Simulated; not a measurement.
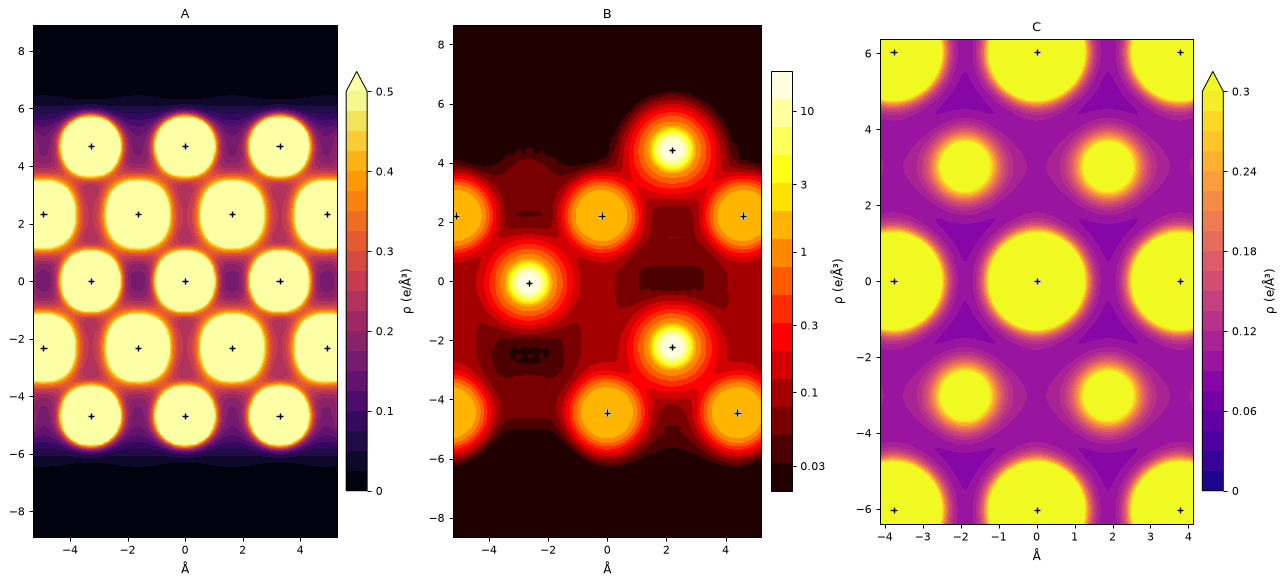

The valence charge density (pseudo) of 3 systems, each on a plane through atoms (crosses mark nuclei in the plane).

Theory: DFT PBE, scalar-relativistic, plane waves, PAW.

System 1: La, the (100) plane of the conventional cell. Space group P6₃/mmc; a generated structure, not necessarily the stable one; built by placing these elements on a known structure type.

```
CELL_PARAMETERS angstrom
3.76879 0.00000 0.00000
-1.88439 3.26387 0.00000
0.00000 0.00000 12.07702
ATOMIC_POSITIONS crystal
La 0.00000 0.00000 0.00000
La 0.00000 0.00000 0.50000
La 0.33333 0.66667 0.25000
La 0.66667 0.33333 0.75000
```

System 2: ZrOs (slab), the (010) plane of the calculation cell, a cut from vacuum to vacuum. Built by placing these elements on a known structure type; computed without spin polarisation.

```cif
data_structure
_symmetry_space_group_name_H-M 'P 1'
_symmetry_Int_Tables_number 1
_cell_length_a 3.2822
_cell_length_b 4.6418
_cell_length_c 24.2835
_cell_angle_alpha 90.000
_cell_angle_beta 90.000
_cell_angle_gamma 90.000
_cell_volume 369.97
loop_
_atom_site_label
_atom_site_type_symbol
_atom_site_fract_x
_atom_site_fract_y
_atom_site_fract_z
_atom_site_occupancy
Zr1 Zr 0.00000 0.50000 0.30698 1
Os1 Os 0.50000 0.00000 0.31606 1
Zr2 Zr 0.00000 0.00000 0.40377 1
Os2 Os 0.50000 0.50000 0.40447 1
Zr3 Zr 0.00000 0.50000 0.50000 1
Os3 Os 0.50000 0.00000 0.50000 1
Zr4 Zr 0.00000 0.00000 0.59623 1
Os4 Os 0.50000 0.50000 0.59553 1
Zr5 Zr 0.00000 0.50000 0.69302 1
Os5 Os 0.50000 0.00000 0.68394 1
```

System 3: LaI (slab), the (100) plane of the calculation cell, a cut from vacuum to vacuum. 

```
CELL_PARAMETERS angstrom
3.97498 0.00000 0.00000
0.00000 9.72108 0.00000
0.00000 0.00000 24.17981
ATOMIC_POSITIONS crystal
La 0.50000 0.02355 0.31775
La 0.50000 0.47645 0.31775
I 0.00000 0.75000 0.34624
I 0.50000 0.25000 0.40989
La 0.00000 0.99834 0.45167
La 0.00000 0.50166 0.45167
I 0.50000 0.75000 0.49907
I 0.00000 0.25000 0.54489
La 0.50000 0.00368 0.59318
La 0.50000 0.49632 0.59318
I 0.00000 0.75000 0.64708
I 0.50000 0.25000 0.68526
```

Q: Which map belongs to which system?

A: Panel A is system 2, ZrOs: the plane holds Zr and Os. Zr–Os (2.84 Å): ρ at the midpoint is about 0.33 e/Å³. Panel B is system 3, LaI: the plane holds La and I. La–I (3.13 Å): ρ is about 0.23 e/Å³ halfway. Panel C is system 1, La: the plane holds La. La–La (3.77 Å): ρ at the midpoint is about 0.09 e/Å³.

Wall times: PBE cell relaxation (4 atoms), 18 s on 4 threads of Intel Xeon Platinum 8488C (Sapphire Rapids); PBE relaxation (10 atoms), 2.7 min on 4 threads of Intel Xeon Platinum 8259CL (Skylake/Cascade Lake); PBE single point (12 atoms), 3.6 min on 4 threads of Intel Xeon Platinum 8375C (Ice Lake). Launch command: `dft run input.yaml --threads 4 --pin off --max-ram 10240MiB --backend cpu --events-out ev --progress --plain --runs-dir out`. The times give a sense of scale, and aren't a controlled comparison. The hosts were shared, so the times are rough. The program was a development build.
